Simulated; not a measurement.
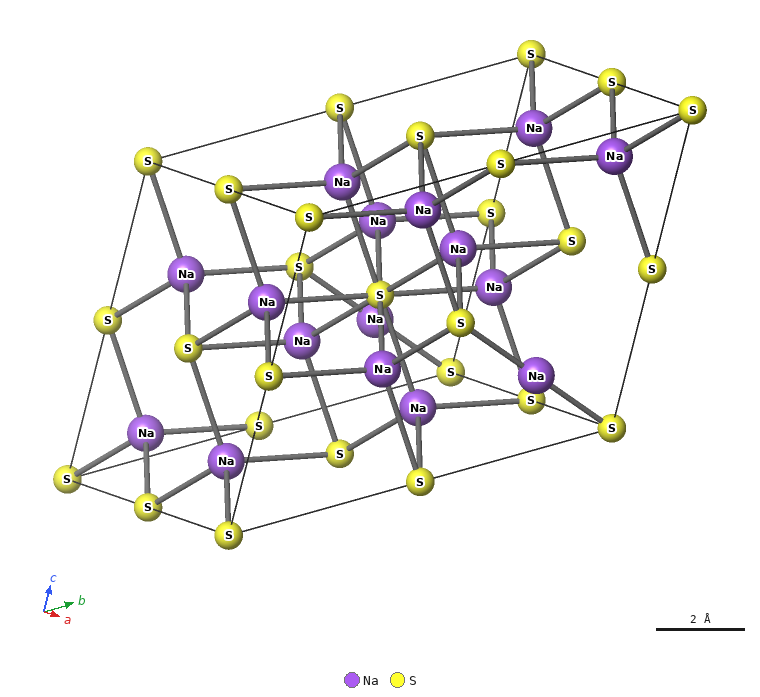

Figure 1. The structure as given in the input (ball-and-stick view of the cell of the calculation, seen slightly off an axis). Near neighbours in the crystal (not all of them lie inside the picture): Na has 4 S at 2.84 Å; Na has 2 S at 2.32 Å; S has 7 Na at 2.32 to 2.84 Å; S has 8 Na at 2.84 Å.

# Na15S8: geometry relaxation (part 1 of 3)

- system: Na15S8 (defect cell, 23 atoms in the cell)
- method: DFT PBE, scalar-relativistic, plane waves, PAW, no spin polarisation

The structure derives from an entry of the Crystallography Open Database. It belongs to a series of runs on one base structure; here: atom 9 (Na) set half-way to the vacancy, atoms relaxed in the symmetry of that start.

### Log
```
Warning: output.stress: scf.convergence.dr2_threshold = 1e-7 eV (the SCF's general default) is looser than the 2.3e-9 eV advised for a printed stress (1e-10 eV for each atom of the cell: 23). What an SCF threshold leaves in a stress goes as its square root, and in the free energy as the threshold itself, and one threshold admits the most on a small cell: of the crystals measured, under no hybrid functional and no lock of the moments, on runs that ended without the residual-converged pass, on stresses that held no estimate of that error, the worst erred by over 100 MPa in a component at 1e-7 eV an atom and by under 5 at 1e-10. Every solve of this run answers to scf.convergence.dr2_threshold, and the tensor of one is reported: a single SCF on the reported geometry and on this run's grids (its basis.xc_grid and basis.ecutrho_ratio typed), with scf.convergence.dr2_threshold at 2.3e-9 eV or tighter, prints it and tightens no other solve. Else set scf.convergence.dr2_threshold to 2.3e-9 eV or tighter. The threshold is an SCF's pass mark: one that does not reach it within its budget of iterations ends unconverged, or closes short of it on a stop that the run arms, and scf.convergence.dr2_threshold's page says what that costs each kind of run
Engine: dft, x86_64-unknown-linux-gnu
Pseudopotentials: kind: paw
Pseudopotential: Na, paw, valence charge 9, recommended cutoff 420 eV (normal), Na.paw
Pseudopotential: S, paw, valence charge 6, recommended cutoff 420 eV (normal), S.paw
Functional definition: PBE
  parameter kappa = 0.804
  parameter beta = 0.06672455060314922
  exchange = pbe_x(kappa = kappa, mu = beta*pi^2/3)
  correlation = pbe_c(beta = beta)
Crystal: 23 atoms, lattice volume = 566.617 Å³
Basis set: ecut = 420 eV, 11017 PW (Γ), exchange–correlation on 128×128×128 points (8 copies of the dense FFT grid, shifted against one another)
Bands: 115, of which v1, the nominal top of the filled ones, is band 92 counted from 1 (91 counted from 0)
Symmetry: 8 space group operations
Space group: Immm (ITA 71), of the structure as read, at distance tolerance 8.3e-5 Å
k-points: 18 of 64
Non-local potential: Na, projectors of the file, l = 0: 3, l = 1: 2, l = 2: 1
Non-local potential: S, projectors of the file, l = 0: 2, l = 1: 2, l = 2: 2
PAW form: soft (Blöchl's): semilocal exchange-correlation on the pseudo side does not see the compensation charge
PAW one-centre angular grid: Na, 110 points (default); XC on 64 Gauss nodes
PAW one-centre angular grid: S, 110 points (default); XC on 64 Gauss nodes
Initial density: superposition of atomic densities (neutral atoms: chi_scale 0, normalization atom), corrected by the library's trained network
Initial wavefunctions: pseudopotential atomic-orbital guess
Functional: x = pbe(κ = 0.804, μ = 0.2195149727645171), c = pbe(β = 0.06672455060314922)
SCF iter   1: F=—  HF=-29535.042684 eV  |F-HF|=—  |Δ(HF+E_count)|=         —  Δρ=3.74e-3  dr2=1.73e-1  ethr=1.77e-3  ⟨swp⟩=6.5  Hψ=7888  notcnv=0  defer=95
preconditioner: auto → LDOS  [metal: Δε(μ)=0.013 eV  Ē_g=8.954 eV  σ=0.050 eV  W_gap=0.14  n_scr=112 (ndim 8)  ℏωp=12.4 eV  f_vac=0.138  D(μ)=20.31/eV (n_scr^D=168)  β→1.0]
SCF iter   2: F=—  HF=-29534.990654 eV  |F-HF|=—  |Δ(HF+E_count)|=   5.20e-2  Δρ=1.60e-3  dr2=3.32e-2  ethr=9.44e-5  ⟨swp⟩=2.0  Hψ=3022  notcnv=0  defer=276
SCF iter   3: F=—  HF=-29534.991263 eV  |F-HF|=—  |Δ(HF+E_count)|=   6.09e-4  Δρ=1.17e-3  dr2=1.65e-2  ethr=1.81e-5  ⟨swp⟩=3.0  Hψ=3626  notcnv=0  defer=276
SCF iter   4: F=—  HF=-29534.989989 eV  |F-HF|=—  |Δ(HF+E_count)|=   1.27e-3  Δρ=6.67e-4  dr2=7.94e-3  ethr=9.04e-6  ⟨swp⟩=3.0  Hψ=3636  notcnv=0  defer=276
SCF iter   5: F=—  HF=-29534.989279 eV  |F-HF|=—  |Δ(HF+E_count)|=   7.11e-4  Δρ=3.35e-4  dr2=1.78e-3  ethr=4.34e-6  ⟨swp⟩=2.0  Hψ=2172  notcnv=0  defer=276
SCF iter   6: F=—  HF=-29534.989017 eV  |F-HF|=—  |Δ(HF+E_count)|=   2.61e-4  Δρ=1.40e-4  dr2=2.93e-4  ethr=9.74e-7  ⟨swp⟩=2.0  Hψ=2206  notcnv=0  defer=276
SCF iter   7: F=—  HF=-29534.989019 eV  |F-HF|=—  |Δ(HF+E_count)|=   2.03e-6  Δρ=6.33e-5  dr2=5.15e-5  ethr=1.60e-7  ⟨swp⟩=2.0  Hψ=2233  notcnv=0  defer=276
SCF iter   8: F=-29534.989023 eV  HF=-29534.989025 eV  |F-HF|=1.35e-6  |Δ(HF+E_count)|=   5.57e-6  Δρ=1.83e-5  dr2=3.39e-6  ethr=5.46e-9  ⟨swp⟩=15.8  Hψ=17586  notcnv=0
SCF 1 converged in 8 iterations: F = -29534.989023 eV  dr2 = 3.39e-6
  greatest PAW one-centre occupation: 1.000 electrons in one spin orbital (limit 2), on the Na atom at site 8 (counted from 0), in its partial waves of l = 0
relax step   1: F+E_penalty+E_count = -29534.98902349 eV  Δ(F+E_penalty+E_count) = +0.000e0 eV  max|allowed force component| = 1.432e0 eV/Å  Δτ_max = 0.0000 Å  (8 SCF iters, dr2 threshold 1.00e-5 eV, accepted)
Initial density: handed on by an earlier stage of this run
Initial wavefunctions: those handed on with the density
iter 1 solved again at ethr=4.81e-4 eV; its pass at ethr=3.10e-3 eV (dr2=8.80e-1 eV) is discarded
SCF iter   1: F=—  HF=-29535.517256 eV  |F-HF|=—  |Δ(HF+E_count)|=         —  Δρ=7.27e-3  dr2=8.86e-1  ethr=4.81e-4  ⟨swp⟩=1.0  Hψ=6197  notcnv=0  defer=276
preconditioner: auto → LDOS  [metal: Δε(μ)=0.018 eV  Ē_g=8.967 eV  σ=0.050 eV  W_gap=0.20  n_scr=112 (ndim 8)  ℏωp=12.4 eV  f_vac=0.134  D(μ)=21.69/eV (n_scr^D=168)  β→1.0]
SCF iter   2: F=—  HF=-29535.451744 eV  |F-HF|=—  |Δ(HF+E_count)|=   6.55e-2  Δρ=3.19e-3  dr2=8.81e-2  ethr=4.81e-4  ⟨swp⟩=2.1  Hψ=2295  notcnv=0  defer=276
SCF iter   3: F=—  HF=-29535.437453 eV  |F-HF|=—  |Δ(HF+E_count)|=   1.43e-2  Δρ=1.48e-3  dr2=3.26e-2  ethr=4.82e-5  ⟨swp⟩=2.0  Hψ=2777  notcnv=0  defer=276
SCF iter   4: F=—  HF=-29535.434172 eV  |F-HF|=—  |Δ(HF+E_count)|=   3.28e-3  Δρ=5.29e-4  dr2=4.98e-3  ethr=1.78e-5  ⟨swp⟩=2.0  Hψ=2212  notcnv=0  defer=276
SCF iter   5: F=—  HF=-29535.433947 eV  |F-HF|=—  |Δ(HF+E_count)|=   2.26e-4  Δρ=1.70e-4  dr2=5.13e-4  ethr=2.72e-6  ⟨swp⟩=2.0  Hψ=2129  notcnv=0  defer=276
SCF iter   6: F=-29535.433951 eV  HF=-29535.433951 eV  |F-HF|=6.76e-8  |Δ(HF+E_count)|=   4.40e-6  Δρ=5.00e-5  dr2=2.10e-5  ethr=5.46e-8  ⟨swp⟩=15.3  Hψ=16462  notcnv=0
SCF 2 converged in 6 iterations: F = -29535.433951 eV  dr2 = 2.10e-5
  greatest PAW one-centre occupation: 0.999 electrons in one spin orbital (limit 2), on the Na atom at site 8 (counted from 0), in its partial waves of l = 0
relax step   2: F+E_penalty+E_count = -29535.43395091 eV  Δ(F+E_penalty+E_count) = -4.449e-1 eV  max|allowed force component| = 4.150e-1 eV/Å  Δτ_max = 0.1344 Å  (6 SCF iters, dr2 threshold 1.00e-4 eV, accepted)
SCF iter   1: F=—  HF=-29535.525086 eV  |F-HF|=—  |Δ(HF+E_count)|=         —  Δρ=4.17e-3  dr2=2.27e-1  ethr=2.40e-3  ⟨swp⟩=4.1  Hψ=3695  notcnv=0  defer=275
preconditioner: auto → LDOS  [metal: Δε(μ)=0.007 eV  Ē_g=8.975 eV  σ=0.050 eV  W_gap=0.08  n_scr=112 (ndim 8)  ℏωp=12.4 eV  f_vac=0.134  D(μ)=23.97/eV (n_scr^D=180)  β→1.0]
SCF iter   2: F=—  HF=-29535.513278 eV  |F-HF|=—  |Δ(HF+E_count)|=   1.18e-2  Δρ=1.69e-3  dr2=3.40e-2  ethr=1.24e-4  ⟨swp⟩=2.0  Hψ=2532  notcnv=0  defer=276
SCF iter   3: F=—  HF=-29535.508879 eV  |F-HF|=—  |Δ(HF+E_count)|=   4.40e-3  Δρ=9.88e-4  dr2=1.37e-2  ethr=1.86e-5  ⟨swp⟩=2.0  Hψ=2370  notcnv=0  defer=276
SCF iter   4: F=—  HF=-29535.507906 eV  |F-HF|=—  |Δ(HF+E_count)|=   9.73e-4  Δρ=3.19e-4  dr2=2.02e-3  ethr=7.51e-6  ⟨swp⟩=2.0  Hψ=2152  notcnv=0  defer=276
SCF iter   5: F=—  HF=-29535.508185 eV  |F-HF|=—  |Δ(HF+E_count)|=   2.79e-4  Δρ=1.07e-4  dr2=2.06e-4  ethr=1.10e-6  ⟨swp⟩=1.8  Hψ=1967  notcnv=0  defer=276
SCF iter   6: F=—  HF=-29535.508180 eV  |F-HF|=—  |Δ(HF+E_count)|=   5.06e-6  Δρ=5.09e-5  dr2=2.86e-5  ethr=1.12e-7  ⟨swp⟩=2.0  Hψ=2219  notcnv=0  defer=276
SCF iter   7: F=-29535.508176 eV  HF=-29535.508184 eV  |F-HF|=8.68e-6  |Δ(HF+E_count)|=   4.74e-6  Δρ=2.22e-5  dr2=9.83e-6  ethr=5.88e-9  ⟨swp⟩=14.7  Hψ=17831  notcnv=0
SCF 3 converged in 7 iterations: F = -29535.508176 eV  dr2 = 9.83e-6
relax step   3: F+E_penalty+E_count = -29535.50817581 eV  Δ(F+E_penalty+E_count) = -7.422e-2 eV  max|allowed force component| = 2.738e-2 eV/Å  Δτ_max = 0.0974 Å  (7 SCF iters, dr2 threshold 1.08e-5 eV, accepted)
SCF iter   1: F=—  HF=-29535.509206 eV  |F-HF|=—  |Δ(HF+E_count)|=         —  Δρ=5.15e-4  dr2=4.21e-3  ethr=1.47e-5  ⟨swp⟩=2.9  Hψ=3158  notcnv=0  defer=276
preconditioner: auto → LDOS  [metal: Δε(μ)=0.008 eV  Ē_g=8.987 eV  σ=0.050 eV  W_gap=0.09  n_scr=112 (ndim 8)  ℏωp=12.4 eV  f_vac=0.133  D(μ)=24.62/eV (n_scr^D=180)  β→1.0]
SCF iter   2: F=—  HF=-29535.508699 eV  |F-HF|=—  |Δ(HF+E_count)|=   5.07e-4  Δρ=2.11e-4  dr2=7.07e-4  ethr=2.30e-6  ⟨swp⟩=2.0  Hψ=2548  notcnv=0  defer=276
SCF iter   3: F=—  HF=-29535.508659 eV  |F-HF|=—  |Δ(HF+E_count)|=   4.07e-5  Δρ=1.22e-4  dr2=3.15e-4  ethr=3.86e-7  ⟨swp⟩=2.0  Hψ=2326  notcnv=0  defer=276
SCF iter   4: F=—  HF=-29535.508628 eV  |F-HF|=—  |Δ(HF+E_count)|=   3.07e-5  Δρ=4.32e-5  dr2=3.81e-5  ethr=1.72e-7  ⟨swp⟩=2.0  Hψ=2204  notcnv=0  defer=276
SCF iter   5: F=—  HF=-29535.509030 eV  |F-HF|=—  |Δ(HF+E_count)|=   4.02e-4  Δρ=2.12e-5  dr2=9.25e-6  ethr=2.08e-8  ⟨swp⟩=2.0  Hψ=2224  notcnv=0  defer=276
SCF iter   6: F=—  HF=-29535.509030 eV  |F-HF|=—  |Δ(HF+E_count)|=   2.31e-7  Δρ=1.19e-5  dr2=3.15e-6  ethr=5.06e-9  ⟨swp⟩=1.0  Hψ=1794  notcnv=0  defer=276
SCF iter   7: F=—  HF=-29535.509029 eV  |F-HF|=—  |Δ(HF+E_count)|=   4.13e-7  Δρ=5.26e-6  dr2=4.72e-7  ethr=1.72e-9  ⟨swp⟩=2.0  Hψ=2041  notcnv=0  defer=276
SCF iter   8: F=-29535.509029 eV  HF=-29535.509029 eV  |F-HF|=1.01e-8  |Δ(HF+E_count)|=   2.80e-8  Δρ=1.69e-6  dr2=2.63e-8  ethr=5.46e-11  ⟨swp⟩=11.4  Hψ=13200  notcnv=0
SCF 4 converged in 8 iterations: F = -29535.509029 eV  dr2 = 2.63e-8
relax step   4: F+E_penalty+E_count = -29535.50902906 eV  Δ(F+E_penalty+E_count) = -8.533e-4 eV  max|allowed force component| = 2.033e-3 eV/Å  Δτ_max = 0.0104 Å  (8 SCF iters, accepted)
```

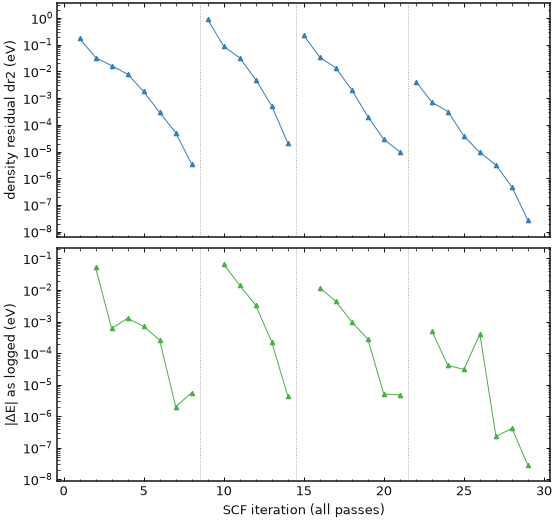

Figure 2. Convergence of the self-consistent field: density residual dr2 and size of the energy change against the SCF iteration. The dotted lines part the SCF passes of the relaxation: geometry steps, rejected trials and re-solves on a re-selected basis. The passes take 8, 6, 7 and 8 iterations.

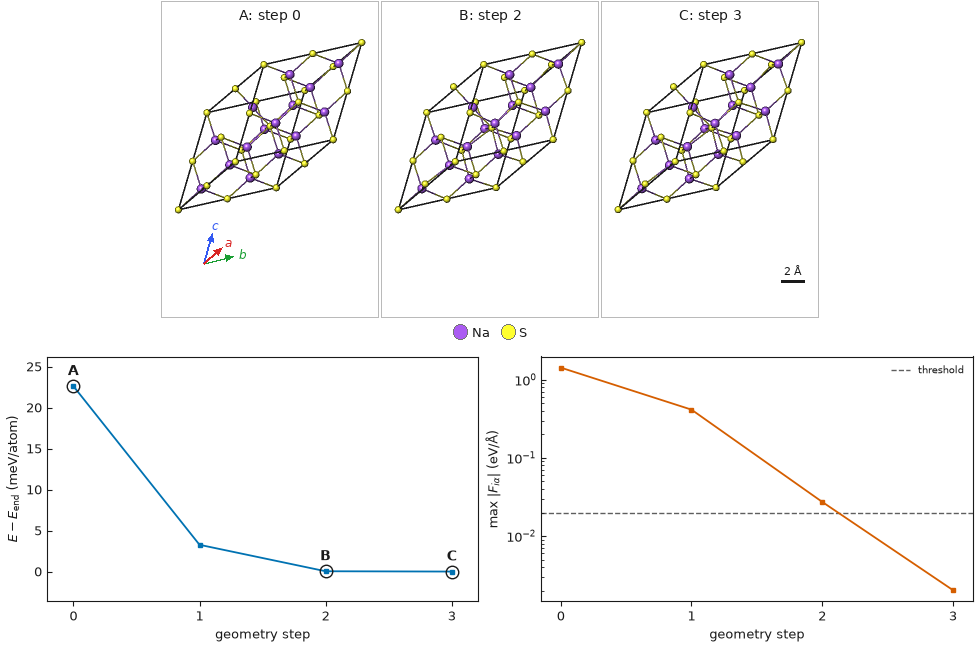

Figure 3. Frames of the relaxation (ball-and-stick view of the cell of the calculation (origin shifted), seen at an oblique angle) above the curves, on which the letters mark them (the first geometry is step 0 here and step 1 in the log).

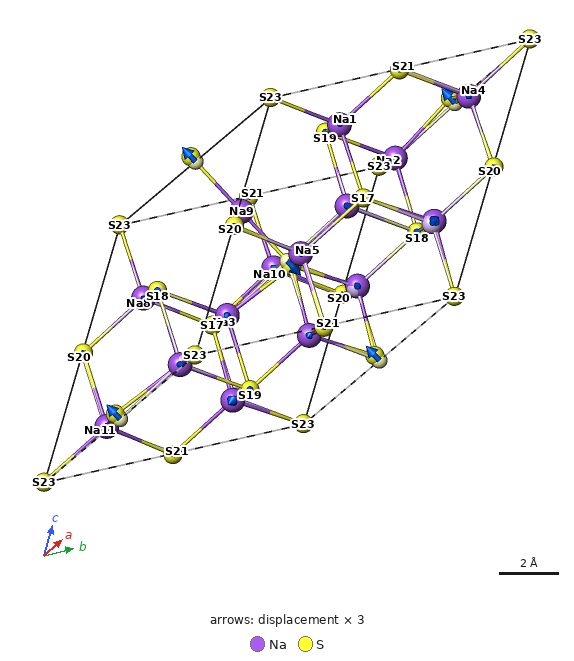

Figure 4. Start (faint) and end (solid) with the displacements as blue arrows, magnified 3 times (ball-and-stick view of the cell of the calculation (origin shifted), seen at an oblique angle). The largest moves, 0.23 Å, are those of S16 and S22. Largest moves by element: S 0.23 Å, Na 0.16 Å. The cell stays as it was. Among the contacts that change: Na9–S16 2.322 → 2.554 Å, Na15–S16 2.844 → 2.707 Å, Na14–S17 2.844 → 2.921 Å, Na10–S17 2.844 → 2.907 Å. Among the angles that change: S16–Na6–S22 109.5° → 101.1°, S20–Na4–S22 109.5° → 116.0°, S17–Na14–S23 109.5° → 103.8°. After 3 geometry steps the energy has fallen by 22.6 meV per atom. The largest force component goes from 1.4 to 0.002 eV/Å. (Atoms are counted from 1 in the order of the input.)

```
SCF converged after 8 iterations
Free energy (F): -29535.509029 eV
Harris-Foulkes:  -29535.509029 eV  (|F-HF|=1.01e-8)
Internal energy: -29535.478109 eV  (E = F + TS)
E sigma→0 (E₀):  -29535.493569 eV
Entropy (-TS):   -0.030920 eV (-1.344 meV/atom)
Fermi energy:    1.636939 eV
--- Per-component energies (eV) ---
  E_band       = -3394.354822
  E_kinetic    = 2672.741590
  E_local      = -21775.025700  (includes V_loc(G=0)·N_el)
  E_nonlocal   = 1954.729247
  E_hartree    = 7924.580315
  E_xc         = -1369.495090
  E_vxc        = -1460.833515  (∫ρ·V_xc dr)
  E_paw        = -8749.031177  (= ΣΔE_a)
  E_vpaw       = -635.125231  (= ΣTr[D̂ρ^β])
  E_aug_tail   = -0.000408  (compensation charges beyond the density's cutoff)
  E_ewald      = -10193.976884
  E_smearing   = -0.030920  (= −TS)
  E_closure    = 0.000000  (closes the sum)
  Σ components = -29535.509029   (vs F -29535.509029, Δ=0.00e0)
--- Forces (eV/Å), atoms counted from 1 ---
  atom   1  Na    -0.00000000     0.00000000     0.00193691
  atom   2  Na     0.00000535    -0.00038360    -0.00007155
  atom   3  Na     0.00038360    -0.00000535    -0.00007155
  atom   4  Na    -0.00038360     0.00000535    -0.00007155
  atom   5  Na    -0.00000535     0.00038360    -0.00007155
  atom   6  Na    -0.00000000     0.00000000     0.00167156
  atom   7  Na    -0.00000000     0.00000000    -0.00064798
  atom   8  Na     0.00000000     0.00000000    -0.00193691
  atom   9  Na    -0.00000000     0.00000000     0.00000000
  atom  10  Na     0.00038360    -0.00000535     0.00007155
  atom  11  Na     0.00000535    -0.00038360     0.00007155
  atom  12  Na    -0.00000535     0.00038360     0.00007155
  atom  13  Na    -0.00038360     0.00000535     0.00007155
  atom  14  Na    -0.00000000     0.00000000     0.00064798
  atom  15  Na    -0.00000000     0.00000000    -0.00167156
  atom  16  S     -0.00025490    -0.00025490     0.00000000
  atom  17  S      0.00005962     0.00005962     0.00000000
  atom  18  S      0.00068960    -0.00068960     0.00203278
  atom  19  S     -0.00068960     0.00068960    -0.00203278
  atom  20  S     -0.00068960     0.00068960     0.00203278
  atom  21  S      0.00068960    -0.00068960    -0.00203278
  atom  22  S      0.00025490     0.00025490     0.00000000
  atom  23  S     -0.00005962    -0.00005962     0.00000000
  max |Σ_I F_I| component: 8.67e-19 eV/Å
--- Stress (GPa, compression-positive) ---
        0.470151       0.439084       0.000000
        0.439084       0.470151       0.000000
        0.000000       0.000000      -0.004028
  P = ⅓ Tr σ = 0.3121 GPa (3.121 kbar)
--- Band table (eV; the first three rows and the last of 18) ---
  k-point 0: bands = ["-48.8817", "-48.6755", "-48.6753", "-48.6737", "-48.6737", "-48.6733", "-48.6733", "-48.6718", "-48.6716", "-48.6324", "-48.6319", "-48.6220", "-48.6195", "-48.3314", "-48.3304", "-20.8599", "-20.8251", "-20.7500", "-20.6422", "-20.6394", "-20.6181", "-20.6166", "-20.6129", "-20.6108", "-20.6095", "-20.6066", "-20.6052", "-20.6009", "-20.6004", "-20.5997", "-20.5989", "-20.5975", "-20.5973", "-20.5963", "-20.5962", "-20.5957", "-20.5940", "-20.5937", "-20.5935", "-20.5910", "-20.5742", "-20.5686", "-20.5676", "-20.5586", "-20.5564", "-20.5479", "-20.5475", "-20.5469", "-20.5408", "-20.5388", "-20.5373", "-20.5334", "-20.5330", "-20.5318", "-20.2737", "-20.2686", "-20.2639", "-20.2629", "-20.2608", "-20.2381", "-8.5248", "-8.3141", "-8.2992", "-8.2703", "-8.2677", "-8.2008", "-8.1997", "-8.1979", "0.0264", "0.0638", "0.0641", "0.1316", "0.1895", "0.2708", "0.2821", "1.1515", "1.1931", "1.2035", "1.2050", "1.2164", "1.2360", "1.4778", "1.4907", "1.5046", "1.5205", "1.5311", "1.5368", "1.5511", "1.6155", "1.6428", "1.6725", "1.6758", "4.2006", "5.5522", "5.6766", "5.7504", "6.4522", "6.4574", "6.4769", "6.5539", "7.6092", "7.6574", "7.7077", "8.0828", "8.1703", "8.2185", "8.2441", "8.7629", "8.8176", "8.8763", "8.9170", "8.9732", "8.9932", "9.0694", "9.1193"]
```

The PBE relaxation behind this (23 atoms in its input) took 52 s of wall time on 4 threads of Intel Xeon 6975P-C (Granite Rapids), with a peak memory of 2 GiB. The command was `dft run input.yaml --threads 4 --pin off --max-ram 9216MiB --backend cpu --events-out ev --progress --plain --runs-dir out`. The host was shared, so the time is rough. The program was a development build.
